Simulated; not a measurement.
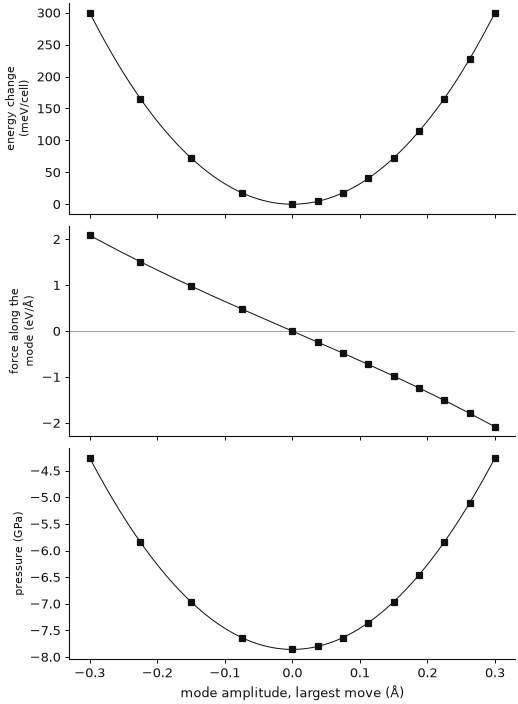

Caption: Energy change, force along the mode and pressure against mode amplitude for CaO, space group Fm-3m (No. 225).

The points at mode amplitude −0.225, −0.075, 0.15 and 0.3 follow from computed ones by symmetry.

The energy rises on both sides of the starting structure, which is therefore the lowest of these points. The energy change is 300.1 meV/cell at mode amplitude −0.3000 Å and 300.1 meV/cell at 0.3000 Å; the lowest computed point is at mode amplitude 0.0000 Å (0.0 meV/cell). The force along the mode falls from 2.08 eV/Å at mode amplitude −0.3000 Å to −2.08 eV/Å at 0.3000 Å, and changes sign near 0.000 Å. The pressure goes from −4.259 GPa at mode amplitude −0.3000 Å to −4.259 GPa at 0.3000 Å, not monotonically, with a low of −7.858 GPa at 0.0000 Å. The harmonic force constant k (E = k x²/2 near the start) is 6.38 eV/Å².

Computed with an electronic-structure code: a normal mode of the cell frozen into a crystal at growing amplitude, by plane-wave density functional theory with PAW datasets, free energies less that of the undisturbed cell, pressure positive in compression; scalar-relativistic. Level: PBEsol, no spin polarisation.

- wave cutoff: 420 eV
- k mesh: 9×9×8
- occupations: Gaussian
- smearing width: 0.05 eV
- k shift: (0, 0, 0) (mesh steps)
- start: as given

The given structure:
```
CELL_PARAMETERS angstrom
0.00000 -2.44900 -2.44900
-2.44900 0.00000 -2.44900
2.44900 2.44900 -4.89800
ATOMIC_POSITIONS crystal
Ca 0.50000 0.50000 0.50000
Ca 0.00000 0.00000 0.00000
O 0.75000 0.75000 0.75000
O 0.25000 0.25000 0.25000
```

Displacement pattern for amplitude 1 (x, y, z for each atom, in the order of the cell):
```tsv
atom	x	y	z
Ca1	0.71	-0.71	0.00
Ca2	-0.71	0.71	0.00
O3	0.00	0.00	0.00
O4	0.00	0.00	0.00
```

Keep in mind: odd k mesh can miss points on the zone edge; reference crystal is not relaxed.

Run times: 9 of the runs behind this (PBEsol single point; inputs of 4 atoms) took 7.3 to 10 s of wall time each (median 7.8 s), on 2 threads (processor not recorded). Launch command: `dft run input.yaml --threads 2 --pin off --max-ram 2560MiB --backend cpu --events-out ev --progress --plain --runs-dir out`. The program was a development build.
